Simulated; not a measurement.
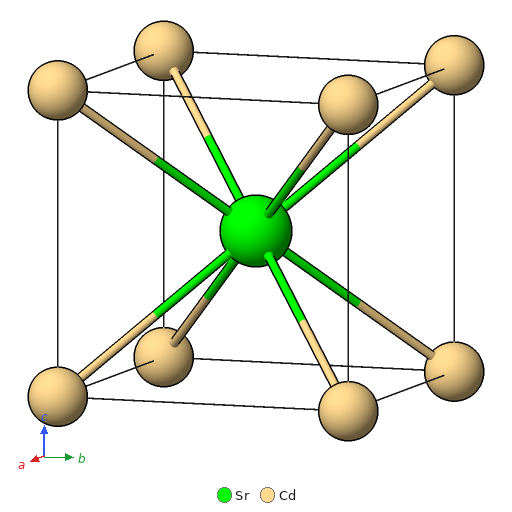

System: SrCd, space group Pm-3m (No. 221). The picture shows the conventional cell.

Structure:
```yaml
crystal:
  lattice:
    - [3.97980, 0.00000, 0.00000]
    - [0.00000, 3.97980, 0.00000]
    - [0.00000, 0.00000, 3.97980]
  atoms:
    - { symbol: Sr, position: [0.50000, 0.50000, 0.50000] }
    - { symbol: Cd, position: [0.00000, 0.00000, 0.00000] }
```

One of the inputs:
```
crystal:
  lattice:
    - [3.7942252786, 0.0, 0.0]
    - [0.0, 3.7942252786, 0.0]
    - [0.0, 0.0, 3.7942252786]
  atoms:
    - { symbol: Sr, position: [0.5, 0.5, 0.5] }
    - { symbol: Cd, position: [0.0, 0.0, 0.0] }
basis:
  ecutwfc: 420
kpoints:
  mp_grid: { grid: [10, 10, 10] }
hamiltonian:
  xc: pbesol
scf:
  occupations: { method: gaussian, width: 0.1 }
output:
  forces: true
  stress: true
  eigenvalues: true
relax:
  adjacent_minimum: "off"
  f_tol: 0.008
  max_steps: 50
  cell: { stress_tol: 0.08, p_target: 5.0 }
```

Launched with:
```bash
dft run input.yaml --threads 1 --pin off --max-ram 1331MiB --backend cpu --events-out ev --progress --plain --runs-dir out
```

Calculation: volume, enthalpy and cell of a crystal along a series of hydrostatic pressures at zero temperature, keeping its symmetry; changes are against the given cell; the k mesh follows the cell and the gap; plane waves with PAW datasets, Γ-centred k mesh. Level: PBEsol, no spin polarisation.

wave cutoff 420 eV; occupations Gaussian; k mesh at zero pressure 10×10×10; smearing width at zero pressure 0.1 eV.

Describe the result: the volume change against applied pressure. The applied pressure takes the values −2, 0, 2, 5, 10, 20, 40 GPa.

The volume change falls from 8.71 % at applied pressure −2 GPa to −38.75 % at 40 GPa. The solid is metallic at every point.

```json
{"applied pressure (GPa)": "-2", "volume change (%)": "8.71"}
{"applied pressure (GPa)": "0", "volume change (%)": "0.00"}
{"applied pressure (GPa)": "2", "volume change (%)": "-6.19"}
{"applied pressure (GPa)": "5", "volume change (%)": "-12.48"}
{"applied pressure (GPa)": "10", "volume change (%)": "-20.00"}
{"applied pressure (GPa)": "20", "volume change (%)": "-28.90"}
{"applied pressure (GPa)": "40", "volume change (%)": "-38.75"}
```

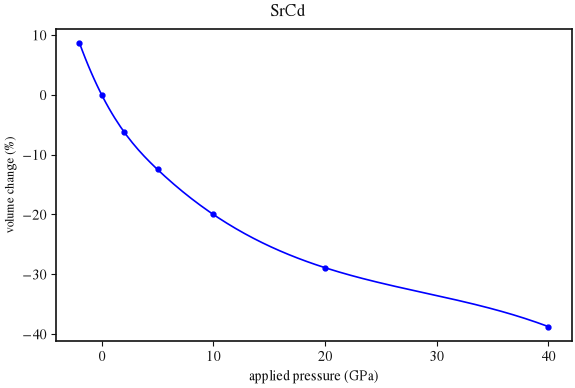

Time and hardware: 7 timed runs behind this (inputs of 2 atoms) took 18 to 39 s of wall time each (median 30 s), on one thread of Arm Neoverse V1 (where recorded). Of these: PBEsol cell relaxation, 18 s. Some hosts were shared, and the program was a development build.
